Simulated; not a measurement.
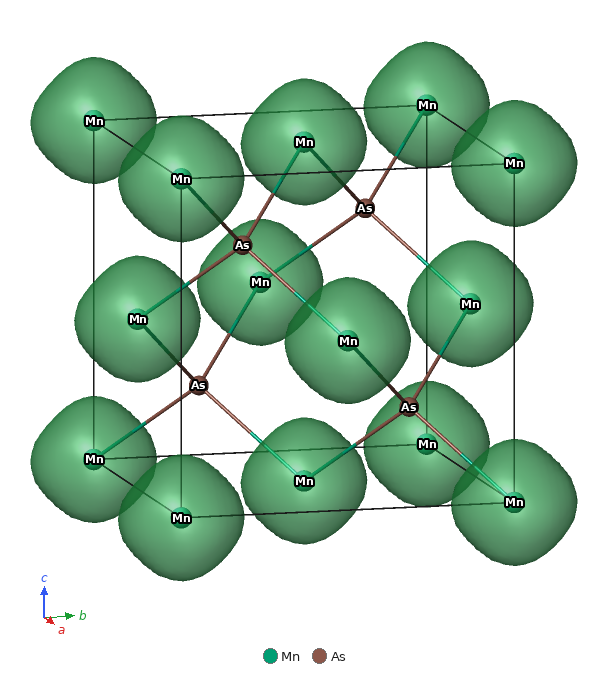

MnAs. Isosurfaces of the spin density (up minus down) at +0.15 (green) and −0.15 e/Å³ (red), seen slightly off an axis. Sticks mark near contacts.

Space group F-43m; spin-polarised.

All numbers below come from DFT PBEsol, scalar-relativistic, plane waves, PAW.

Core electrons are frozen (PAW), and the valence fields are smoothed inside the atomic spheres.

Describe the spin distribution.

Answer. The largest spin moments sit on Mn: +3.2 μB (×4) in one cell of 8 atoms, with smaller moments on other sites: As (up to −0.13 μB): parallel main moments, as the calculation's own cell holds one site of this kind. The cell of the calculation (2 atoms) carries 3.3 μB of net spin moment. Only one sign reaches the isovalue.

Run time: the PBEsol cell relaxation behind this (2 atoms in its input) took 2.2 min (wall time) on one thread of Arm Neoverse V1, with a peak memory of 0.47 GiB. The host was shared with other jobs. The program was a development build.
